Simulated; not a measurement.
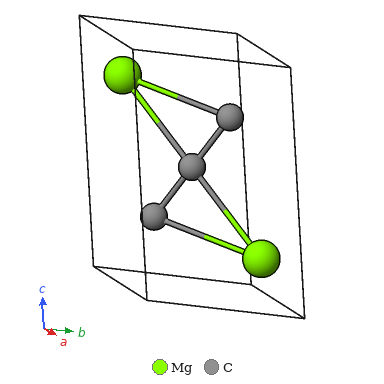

System: Mg₂C₃, space group C2/m (No. 12). The picture shows the cell.

The given structure:
```
CELL_PARAMETERS angstrom
2.38702 -2.33941 -0.00634
2.38702 2.33941 -0.00634
-1.22536 0.00000 4.85842
ATOMIC_POSITIONS crystal
Mg 0.80824 0.80824 0.19843
Mg 0.19176 0.19176 0.80157
C 0.30417 0.30417 0.26146
C 0.69583 0.69583 0.73854
C 0.50000 0.50000 0.50000
```

Calculation: all atoms of one element of a crystal moved along a line, all else fixed, by plane-wave density functional theory with PAW datasets, free energies less that of the undisturbed cell, pressure positive in compression; scalar-relativistic. Level: r2SCAN, no spin polarisation.

```csv
setting,value
wave cutoff,500 eV
k mesh,8×8×6
occupations,Gaussian
smearing width,0.05 eV
k shift,"(0, 0, 0) (mesh steps)"
start,relaxed
moved element,C
direction,"(1, 0, 0) (Cartesian unit vector)"
```

The points at displacement −0.075, −0.025, 0.05 and 0.1 follow from computed ones by symmetry.

Describe the result: the energy change, force along the direction (sum over moved atoms) and pressure against displacement. The displacement takes the values −0.1000, −0.0750, −0.0500, −0.0250, 0.0000, 0.0250, 0.0500, 0.0625, 0.0750, 0.0875, 0.1000 Å.

The energy rises on both sides of the starting structure, which is therefore a minimum along this path. The energy change is 0.0397 eV/cell at displacement −0.1000 Å and 0.0397 eV/cell at 0.1000 Å; the lowest computed point is at displacement 0.0000 Å (0.0000 eV/cell), and no other minimum shows. The force along the direction (sum over moved atoms) falls from 0.81 eV/Å at displacement −0.1000 Å to −0.81 eV/Å at 0.1000 Å, and changes sign near 0.000 Å. The pressure goes from 0.426 GPa at displacement −0.1000 Å to 0.426 GPa at 0.1000 Å, not monotonically, with a low of −0.021 GPa at 0.0000 Å, and changes sign near −0.019 Å and 0.019 Å.

```csv
displacement (Å),energy change (eV/cell),force along the direction (sum over moved atoms) (eV/Å),pressure (GPa)
-0.1000,0.0397,0.81,0.426
-0.0750,0.0221,0.60,0.230
-0.0500,0.0098,0.39,0.090
-0.0250,0.0024,0.19,0.007
0.0000,0.0000,0.00,-0.021
0.0250,0.0024,-0.19,0.007
0.0500,0.0098,-0.39,0.090
0.0625,0.0153,-0.49,0.153
0.0750,0.0221,-0.60,0.230
0.0875,0.0302,-0.70,0.321
0.1000,0.0397,-0.81,0.426
```

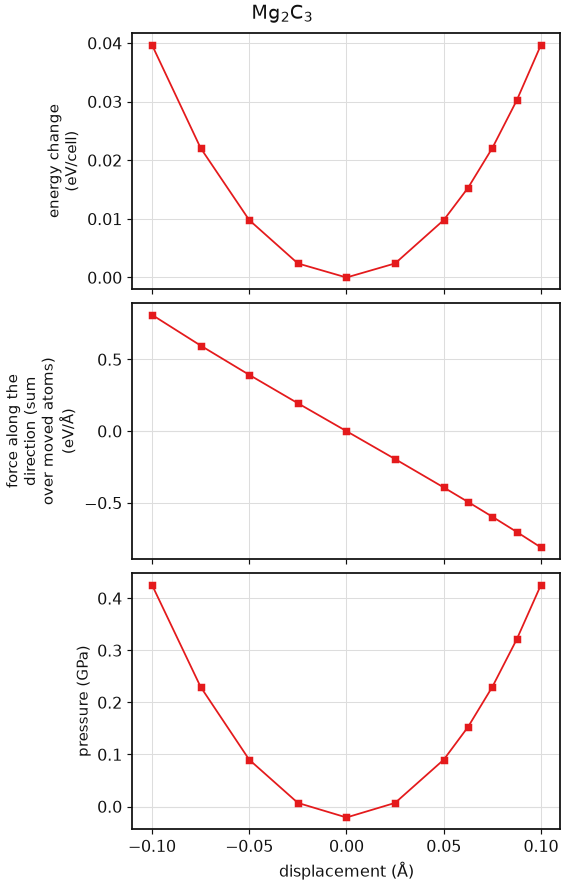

Time and hardware: 7 of the runs behind this (r2SCAN single point; inputs of 5 atoms) took 16 to 20 s of wall time each (median 20 s), on one thread of Arm Neoverse V2. Launch command: `dft run input.yaml --threads 1 --pin off --max-ram 2560MiB --backend cpu --events-out ev --progress --plain --runs-dir out`. The hosts were shared, so the times are rough. The program was a development build.
